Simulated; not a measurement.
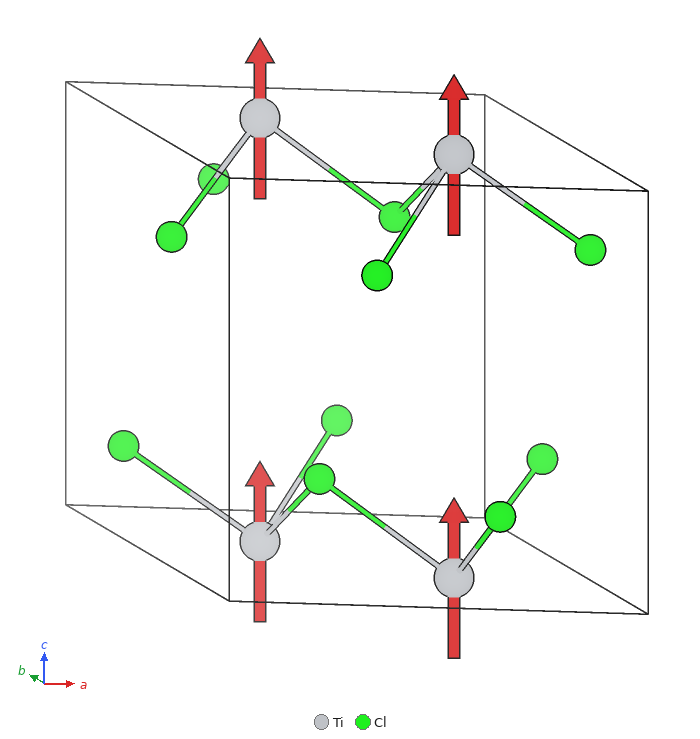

Ball-and-stick drawing of the structure, looking slightly off an axis. One simulation cell is framed, with atoms on its boundary repeated. Arrows are the site magnetic moments above 0.25 μB (those induced on non-metal atoms are left out); longer means larger, and red and blue are up and down (without spin-orbit coupling the axis itself is arbitrary).

This is the state reached for TiCl$_{3}$. Level of theory: DFT PBE+D3(BJ), scalar-relativistic, plane waves, PAW. Settings were a cutoff energy of 420 eV, a 6×6×6 k-point grid, Gaussian smearing of 0.1 eV, collinear spins.

> Read the magnetic state from the picture.

Ferromagnetic (within this cell). Site moments: 2 Ti +0.8 μB. The net spin moment of the whole cell is 2.0 μB, including what lies between the atoms and on sites without an arrow.

Its origin is a structure listed in the Materials Project. The atoms were relaxed in a fixed cell with DFT PBE+D3(BJ), scalar-relativistic, plane waves, PAW.

Timing: the PBE+D3(BJ) relaxation behind this (8 atoms in its input) needed 2.2 min (wall time) on 2 threads of Intel Xeon at 2.7 GHz, with a peak memory of 0.82 GiB. The host was shared with other jobs. The program was a development build.
